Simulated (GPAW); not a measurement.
# Al2O3 (P-6m2) in GPAW: convergence with bands over the usual count

Aim: find how far bands over the usual count must go before the results for Al2O3 settle, at r2SCAN. This setting moves, with any that are tied to it; all else stays.

All numbers are computed with GPAW 26.7.0; they aren't measurements. Logs are shortened: lines on timing, memory, paths and dates and some standing lists are left out, and cuts for length are marked. The log counts tension as positive stress, the text compression.

**1. Starting point**

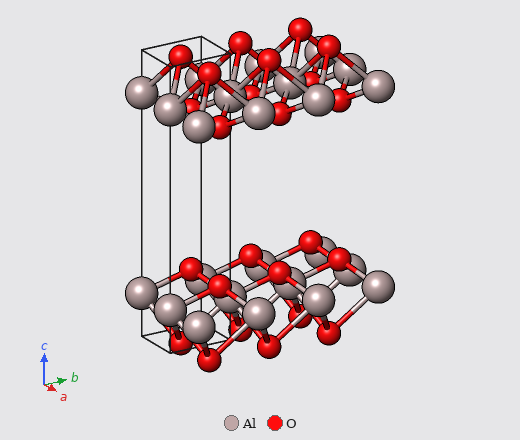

The structure, seen slightly off an axis (aluminium light grey, oxygen red).

Measurements of this composition are mostly on another form, of space group No. 167.

**2. With bands over the usual count 0.72**

run.py reads:

```python
from ase.dft.bandgap import bandgap
from ase.io import read, write
from ase.units import GPa
from gpaw import GPAW, PW

atoms = read('Al2O3.xyz')

calc = GPAW(mode=PW(800),
            xc='MGGA_X_R2SCAN+MGGA_C_R2SCAN',
            kpts={'size': (7, 7, 2), 'gamma': True},
            occupations={'name': 'fermi-dirac', 'width': 0.05},
            nbands=18,
            convergence={'density': 1e-05, 'energy': 1e-05},
            maxiter=100,
            txt='gpaw.txt')
atoms.calc = calc
energy = atoms.get_potential_energy()
forces = atoms.get_forces()
stress = atoms.get_stress()
calc.write('gs.gpw')
write('result.traj', atoms)
print(f'Energy: {energy:.6f} eV')
print('Forces (eV/A):')
print(forces.round(4))
print('Stress (GPa):', (stress / GPa).round(3))
print('Fermi level:', round(calc.get_fermi_level(), 4), 'eV')
print(f'Gap: {bandgap(calc)[0]:.4f} eV, direct: {bandgap(calc, direct=True)[0]:.4f} eV')
```

Al2O3.xyz reads:

```xyz
5
Lattice="2.8843249483 0.0000000000 0.0000000000 -1.4421624742 2.4978986780 0.0000000000 0.0000000000 0.0000000000 9.3367544600" Properties=species:S:1:pos:R:3 pbc="T T T"
Al     0.0000000000      0.0000000000      7.9363129039
Al     0.0000000000      0.0000000000      1.4004415561
O     -0.0000000002      1.6652657854      7.2610359657
O      1.4421624743      0.8326328926      0.0000000000
O     -0.0000000002      1.6652657854      2.0757184943
```

Potentials or basis: GPAW PAW data sets (gpaw-data 1.2.1), pw.

Run with:

```bash
$ OMP_NUM_THREADS=1 python run.py
```

gpaw.txt:

```text
__  _  _
 | _ |_)|_||  |
 |__||  | ||/\| - 26.7.0

Input parameters:
  mode=PW(ecut=800.0),
  convergence={'density': 1e-05, 'energy': 1e-05},
  kpts=MonkhorstPack(size=(7, 7, 2), gamma=True),
  maxiter=100,
  nbands=18,
  occupations=Occupations(name='fermi-dirac', width=0.05),
  xc=XC(name='MGGA_X_R2SCAN+MGGA_C_R2SCAN')

Diagonalizing LCAO Hamiltonian
Converting LCAO to pw mode

       Al

        O

       Al
           O

Atoms  # Å, Bohr magnetons
|   | symbol |         x |        y |        z |    initial magnetic moments |
|---|--------|-----------|----------|----------|-----------------------------|
| 0 |     Al |  0.000000 | 0.000000 | 7.936313 | ( 0.0000,  0.0000,  0.0000) |
| 1 |     Al |  0.000000 | 0.000000 | 1.400442 | ( 0.0000,  0.0000,  0.0000) |
| 2 |      O | -0.000000 | 1.665266 | 7.261036 | ( 0.0000,  0.0000,  0.0000) |
| 3 |      O |  1.442162 | 0.832633 | 0.000000 | ( 0.0000,  0.0000,  0.0000) |
| 4 |      O | -0.000000 | 1.665266 | 2.075718 | ( 0.0000,  0.0000,  0.0000) |

Unit cell  # Å
| periodic |         x |        y |        z |  lengths |     angles |
|----------|-----------|----------|----------|----------|------------|
|      yes |  2.884325 | 0.000000 | 0.000000 | 2.884325 |  90.000000 |
|      yes | -1.442162 | 2.497899 | 0.000000 | 2.884325 |  90.000000 |
|      yes |  0.000000 | 0.000000 | 9.336754 | 9.336754 | 120.000000 |

Number of symmetries: 12
Symmetry operations  # r_c * U_cc + t_c -> r_c
|    | kind |            matrix            |
|----|------|------------------------------|
|  0 |  σ   |  1, 1, 0,  0,-1, 0,  0, 0, 1 |
|  1 |  C2  |  1, 1, 0,  0,-1, 0,  0, 0,-1 |
|  2 |  E   |  1, 0, 0,  0, 1, 0,  0, 0, 1 |
|  3 |  σ   |  1, 0, 0,  0, 1, 0,  0, 0,-1 |
|  4 |  C3  |  0, 1, 0, -1,-1, 0,  0, 0, 1 |
|  5 |  S3  |  0, 1, 0, -1,-1, 0,  0, 0,-1 |
|  6 |  σ   |  0,-1, 0, -1, 0, 0,  0, 0, 1 |
|  7 |  C2  |  0,-1, 0, -1, 0, 0,  0, 0,-1 |
|  8 |  σ   | -1, 0, 0,  1, 1, 0,  0, 0, 1 |
|  9 |  C2  | -1, 0, 0,  1, 1, 0,  0, 0,-1 |
| 10 |  C3  | -1,-1, 0,  1, 0, 0,  0, 0, 1 |
| 11 |  S3  | -1,-1, 0,  1, 0, 0,  0, 0,-1 |

BZ-sampling:
  Number of BZ points: 98
  Number of IBZ points: 16

  Monkhorst-Pack size: [7, 7, 2]
  Monkhorst-Pack shift: [0.0, 0.0, 0.25]

K-points  # in reciprocal-cell coordinates
|     |                                coordinates |     weight |
|-----|--------------------------------------------|------------|
|   0 | (  0.00000000,   0.00000000,   0.00000000) | 0.01020408 |
|   1 | (  0.00000000,   0.00000000,   0.50000000) | 0.01020408 |
|   2 | (  0.14285714,   0.00000000,   0.00000000) | 0.06122449 |
|   3 | (  0.14285714,   0.00000000,   0.50000000) | 0.06122449 |
|   4 | (  0.28571429,  -0.14285714,   0.00000000) | 0.06122449 |
|   5 | (  0.28571429,  -0.14285714,   0.50000000) | 0.06122449 |
|   6 | (  0.28571429,   0.00000000,   0.00000000) | 0.06122449 |
|   7 | (  0.28571429,   0.00000000,   0.50000000) | 0.06122449 |
|   8 | (  0.42857143,  -0.14285714,   0.00000000) | 0.12244898 |
|   9 | (  0.42857143,  -0.14285714,   0.50000000) | 0.12244898 |
| ... |                                            |            |
|  15 | (  0.42857143,   0.42857143,   0.50000000) | 0.06122449 |

Plane wave coefficients: 3523
Cutoff: 800.0 eV

Spin-components: 1 (collinear spins)
Bands:           18
Projectors:      25
Spin-degeneracy: 2
Datatype:        complex128

Parallelization:
  kpt:    1
  domain: 1
  band:   1

Density:
  Valence electrons: 24.0
  Components: 1
  Grid points: [20 20 63]
  Charge: 0.0  # |e|

Potential:
  Grid points: [20 20 63]

species:
  Al:
    name:    Aluminium
    Z:       13.0
    valence: 3
    core:    10
    charge:  0.0  # [|e|]
    compensation charges:
      type: gauss
      rc: 0.34  # [Å]
      lmax: 2
    cutoffs:
      filter: 1.91  # [Å]
      core: 2.36  # [Å]
    projectors
    | kind |    occ | energy [eV] | rcut [Å] |
    |------|--------|-------------|----------|
    |   3s |  2.000 |      -7.753 |    1.085 |
    |   3p |  1.000 |      -2.712 |    1.085 |
    |    s |        |      19.459 |    1.085 |
    |    p |        |      24.499 |    1.085 |
    |    d |        |       0.000 |    1.085 |

    Using partial waves for Al as LCAO basis

  O:
    name:    Oxygen
    Z:       8.0
    valence: 6
    core:    2
    charge:  0.0  # [|e|]
    compensation charges:
      type: gauss
      rc: 0.21  # [Å]
      lmax: 2
    cutoffs:
      filter: 1.17  # [Å]
      core: 0.83  # [Å]
    projectors
    | kind |    occ | energy [eV] | rcut [Å] |
    |------|--------|-------------|----------|
    |   2s |  2.000 |     -23.961 |    0.688 |
    |   2p |  4.000 |      -9.029 |    0.598 |
    |    s |        |       3.251 |    0.688 |
    |    p |        |      18.182 |    0.598 |
    |    d |        |       0.000 |    0.619 |

    Using partial waves for O as LCAO basis

Reference energy: -19329.403433  # eV

eigensolver:
  PPCG
  Converge bands: occupied
  niter=2

density mixing:
  MSR1-Mixer
  Pratt-step length: 0.05
  Maximum mixing coefficient: 0.75
  Old densities: 10
  SVD Regularization: 0.005
  Good broyden scale: 1.0
  Trust region scale: 1.0
  Backstep threshold: 4.0
  History deletion threshold: 6.0
  Fourier metric: weight=20.0, sigma=0.015

occupation numbers:
  Fermi-Dirac:
    width: 0.0500  # eV

poisson solver:
  ecut: 6400.0  # eV

xc functional:
  name: MGGA_X_R2SCAN+MGGA_C_R2SCAN with 2 nearest neighbor stencil

convergence criteria:
- Maximum integral of absolute [dens]ity change: 1e-05 electrons / valence electron
- Maximum [total energy] change in last 3 cyles: 1e-05 eV / valence electron
- Maximum integral of absolute [eigenst]ate change: 4e-08 eV^2 / valence electron
maximum number of iterations: 100

SCF iterations
|iter     | |      energy | eigst |  dens |
|---------|-|-------------|-------|-------|
|iter:   1| |  -59.852331 | +0.05 |       |
|iter:   2| |  -49.149395 | -1.51 | -0.70 |
|iter:   3| |  -46.782899 | -0.49 | -0.75 |
|iter:   4| |  -46.943832 | -1.60 | -1.26 |
|iter:   5| |  -46.974877 | -2.13 | -1.55 |
|iter:   6| |  -46.977374 | -2.99 | -1.89 |
|iter:   7| |  -46.977474 | -4.73 | -2.89 |
|iter:   8| |  -46.977525c| -5.69 | -3.25 |
|iter:   9| |  -46.977526c| -6.94 | -4.02 |
|iter:  10| |  -46.977526c| -8.17c| -4.88 |
|iter:  11| |  -46.977526c| -8.15c| -5.29c|

Converged in 11 steps
Energy contributions relative to reference atoms: (reference = -19329.403433)

Energy contributions:
  Kinetic:          30.949289
  Coulomb:         -27.057706
  Zero:              0.486442
  External:          0.000000
  Xc:              -51.355551
  Entropy:          -0.000000
  Spinorbit:         0.000000
  ----------------------------
  Free energy:     -46.977526
  Extrapolated:    -46.977526

dipole moment: (-4.906895, -8.448343, -26.204124)  # |e|*Ang

Fermi level: 1.649
Eigenvalues  # (at kpt = [0.000, 0.000, 0.000])
| band index |      eig [eV] | occ [0-2] |
|------------|---------------|-----------|
|          0 |       -19.078 |     2.000 |
|        ... |               |           |
|          4 |        -1.579 |     2.000 |
|          5 |        -0.974 |     2.000 |
|          6 |        -0.973 |     2.000 |
|          7 |        -0.737 |     2.000 |
|          8 |        -0.736 |     2.000 |
|          9 |         0.021 |     2.000 |
|         10 |         0.021 |     2.000 |
|         11 |         0.329 |     2.000 |
|         12 |         6.218 |     0.000 |
|         13 |         8.829 |     0.000 |
|         14 |         9.322 |     0.000 |
|         15 |        10.672 |     0.000 |
|         16 |        14.637 |     0.000 |
|         17 |        16.031 |     0.000 |

Gap: 5.680 eV
Transition (v -> c):
  (s=0, k=2, n=11, [0.14, 0.00, 0.00]) -> (s=0, k=0, n=12, [0.00, 0.00, 0.00])
Direct/indirect transitions are different
Direct gap: 5.889 eV
Transition at: (s=0, k=0, n=11, [0.00, 0.00, 0.00])

Forces  # eV/Ang
|        x |        y |        z |
|----------|----------|----------|
| -0.00000 | -0.00000 | -0.09086 |  # Al   0
|  0.00000 | -0.00000 |  0.09086 |  # Al   1
|  0.00000 |  0.00000 |  0.28004 |  # O    2
| -0.00000 |  0.00000 |  0.00000 |  # O    3
|  0.00000 |  0.00000 | -0.28004 |  # O    4

Stress tensor  # eV/Ang^3
|        x |        y |        z |
|----------|----------|----------|
| 0.022507 | 0.000000 | 0.000000 |
| 0.000000 | 0.022507 | 0.000000 |
| 0.000000 | 0.000000 | 0.014213 |

# Writing to gs.gpw (mode='')
```

stdout:

```text
Energy: -46.977526 eV
Forces (eV/A):
[[-0.     -0.     -0.0909]
 [ 0.     -0.      0.0909]
 [ 0.      0.      0.28  ]
 [-0.      0.      0.    ]
 [ 0.      0.     -0.28  ]]
Stress (GPa): [3.606 3.606 2.277 0.    0.    0.   ]
Fermi level: 1.6491 eV
Gap: 5.6798 eV, direct: 5.8885 eV
```

It took 44 s on 1 thread of Arm Neoverse V2, shared host; peak memory 0.24 GiB.

What came out:

| Item | Value |
| --- | --- |
| Free energy | -46.9775 eV |
| Pressure | -3.2 GPa |
| Largest force | 0.280 eV/Å |
| Band gap on the k mesh | 5.68 eV, indirect (least direct gap 5.89 eV) |

**3. With bands over the usual count 0.8**

Edit run.py of step 2 so:

```diff
@@ -11,3 +11,3 @@
             occupations={'name': 'fermi-dirac', 'width': 0.05},
-            nbands=18,
+            nbands=20,
             convergence={'density': 1e-05, 'energy': 1e-05},
```

Al2O3.xyz is that of step 2.

Potentials or basis: GPAW PAW data sets (gpaw-data 1.2.1), pw.

Run with:

```bash
$ OMP_NUM_THREADS=1 python run.py
```

Run time: 48 s. Hardware: 1 thread of Arm Neoverse V2, shared host; peak memory 0.24 GiB.

It converged, with:

```yaml
Free_energy: -46.9775 eV
Pressure: -3.2 GPa
Largest_force: 0.280 eV/Å
Band_gap_on_the_k_mesh: 5.68 eV, indirect (least direct gap 5.89 eV)
```

**4. With bands over the usual count 0.9**

Edit run.py of step 3 so:

```diff
@@ -11,3 +11,3 @@
             occupations={'name': 'fermi-dirac', 'width': 0.05},
-            nbands=20,
+            nbands=22,
             convergence={'density': 1e-05, 'energy': 1e-05},
```

Al2O3.xyz is that of step 3.

Run with:

```bash
$ OMP_NUM_THREADS=1 python run.py
```

Wall time 53 s (1 thread of Arm Neoverse V2, shared host); peak memory 0.24 GiB.

The run converged. Its results:

```
Free energy            : -46.9775 eV
Pressure               : -3.2 GPa
Largest force          : 0.280 eV/Å
Band gap on the k mesh : 5.68 eV, indirect (least direct gap 5.89 eV)
```

**5. With bands over the usual count 1**

Edit run.py of step 4 so:

```diff
@@ -11,3 +11,3 @@
             occupations={'name': 'fermi-dirac', 'width': 0.05},
-            nbands=22,
+            nbands=24,
             convergence={'density': 1e-05, 'energy': 1e-05},
```

Al2O3.xyz is that of step 4.

Run with:

```bash
$ OMP_NUM_THREADS=1 python run.py
```

Run time: 58 s. Hardware: 1 thread of Arm Neoverse V2, shared host; peak memory 0.25 GiB.

Results (log left out):

* Free energy: -46.9775 eV
* Pressure: -3.2 GPa
* Largest force: 0.280 eV/Å
* Band gap on the k mesh: 5.68 eV, indirect (least direct gap 5.89 eV)

**6. With bands over the usual count 1.3**

Edit run.py of step 5 so:

```diff
@@ -11,3 +11,3 @@
             occupations={'name': 'fermi-dirac', 'width': 0.05},
-            nbands=24,
+            nbands=32,
             convergence={'density': 1e-05, 'energy': 1e-05},
```

Al2O3.xyz is that of step 5.

Potentials or basis: GPAW PAW data sets (gpaw-data 1.2.1), pw.

Run with:

```bash
$ OMP_NUM_THREADS=1 python run.py
```

Run time: 75 s. Hardware: 1 thread of Arm Neoverse V2, shared host; peak memory 0.25 GiB.

It converged, with:

| Property | Result |
| --- | --- |
| Free energy | -46.9775 eV |
| Pressure | -3.2 GPa |
| Largest force | 0.280 eV/Å |
| Band gap on the k mesh | 5.68 eV, indirect (least direct gap 5.89 eV) |

**7. With bands over the usual count 1.7**

Edit run.py of step 6 so:

```diff
@@ -11,3 +11,3 @@
             occupations={'name': 'fermi-dirac', 'width': 0.05},
-            nbands=32,
+            nbands=41,
             convergence={'density': 1e-05, 'energy': 1e-05},
```

Al2O3.xyz is that of step 6.

Run with:

```bash
$ OMP_NUM_THREADS=1 python run.py
```

Run time: 93 s. Hardware: 1 thread of Arm Neoverse V2, shared host; peak memory 0.26 GiB.

Results (log left out):

- Free energy: -46.9775 eV
- Pressure: -3.2 GPa
- Largest force: 0.280 eV/Å
- Band gap on the k mesh: 5.68 eV, indirect (least direct gap 5.89 eV)

**8. With bands over the usual count 2.5**

Edit run.py of step 7 so:

```diff
@@ -11,3 +11,3 @@
             occupations={'name': 'fermi-dirac', 'width': 0.05},
-            nbands=41,
+            nbands=60,
             convergence={'density': 1e-05, 'energy': 1e-05},
```

Al2O3.xyz is that of step 7.

Run with:

```bash
$ OMP_NUM_THREADS=1 python run.py
```

It took 2.2 min on 1 thread of Arm Neoverse V2, shared host; peak memory 0.28 GiB.

Results (log left out):

```
Free energy            : -46.9775 eV
Pressure               : -3.2 GPa
Largest force          : 0.280 eV/Å
Band gap on the k mesh : 5.68 eV, indirect (least direct gap 5.89 eV)
```

**9. The series at a glance**

| bands over the usual count | energy less the tightest run, at zero smearing (meV/atom) | SCF cycles | CPU time (s) | peak memory (GiB) |
| --- | --- | --- | --- | --- |
| 0.72 | 0.00 | 11 | 44 | 0.24 |
| 0.8 | 0.00 | 11 | 48 | 0.24 |
| 0.9 | 0.00 | 11 | 53 | 0.24 |
| 1 | 0.00 | 11 | 58 | 0.25 |
| 1.3 | 0.00 | 11 | 75 | 0.25 |
| 1.7 | 0.00 | 11 | 93 | 0.26 |
| 2.5 | 0.00 | 11 | 130 | 0.28 |

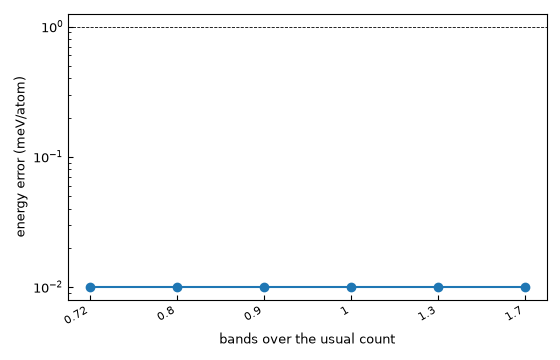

Size of the energy error against the tightest run, which is left out; errors under 0.01 meV/atom are drawn at 0.01, and the dashed line marks 1 meV/atom.

Against the tightest run, the energy stays within 1 meV/atom from 0.72 on. The tightest run that finished is the yardstick and may itself not be fully converged.

Caveats: the PAW data sets were made with another functional, which shifts forces and pressure a little; an odd mesh through Γ misses points on the zone boundary, where band edges often lie.
